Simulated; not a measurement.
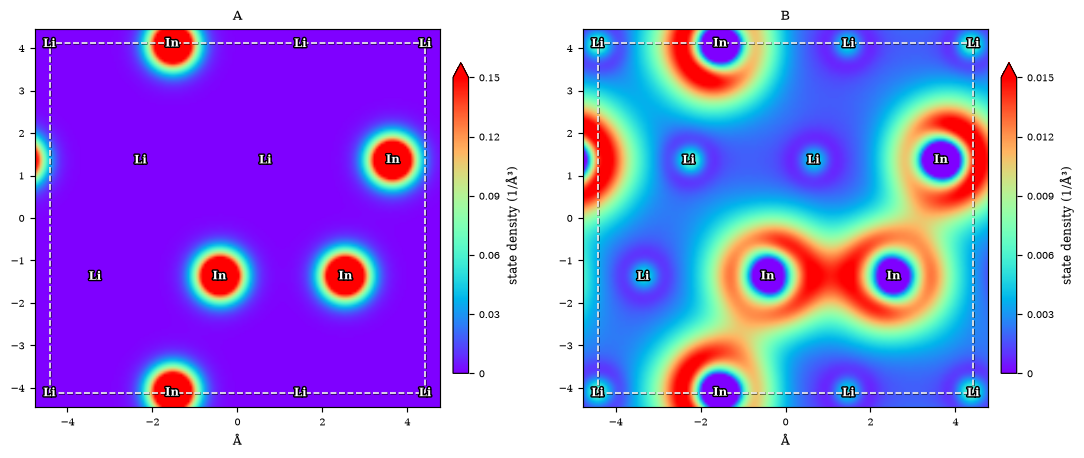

Li5In4: densities of the states in two energy windows, on the (110) plane of the conventional cell.

Space group P-3m1; the calculation finds a residual pressure of about −3 GPa at this fixed cell. The cell comes from a database of computed structures, not from a measurement.

Computed with DFT LDA, scalar-relativistic, plane waves, PAW.

In a PAW calculation such maps are meaningful between the atoms, not at the nuclei.

```
Li In
1.0
     4.74629    0.00000    0.00000
    -2.37314    4.11041    0.00000
     0.00000    0.00000    8.84317
Li In
5 4
Direct
  0.66667 0.33333 0.37880
  0.33333 0.66667 0.62120
  0.00000 0.00000 0.50000
  0.66667 0.33333 0.04654
  0.33333 0.66667 0.95346
  0.00000 0.00000 0.83234
  0.00000 0.00000 0.16766
  0.66667 0.33333 0.70609
  0.33333 0.66667 0.29391
```

**The windows, about the Fermi level, are −14.7 to −14.1 eV and −5.7 to −2.8 eV. Which panel shows which?**

Panel A: −14.7 to −14.1 eV, a separate group of bands (semicore or deep states), mainly In 4d (over 95 %).
Panel B: −5.7 to −2.8 eV, the middle third of the occupied valence band, mainly In 5p (50 %), In 5s (40 %) and Li 2s (10 %).
The characters are Löwdin shares on a minimal set of atomic orbitals. At the bottom of an sp band the diffuse p orbitals of such a set take a share of s-like charge between the atoms, so the p share there is overstated.

The run took 18 s on 2 threads of Arm Neoverse N1 (shared host), peak memory 0.53 GiB.
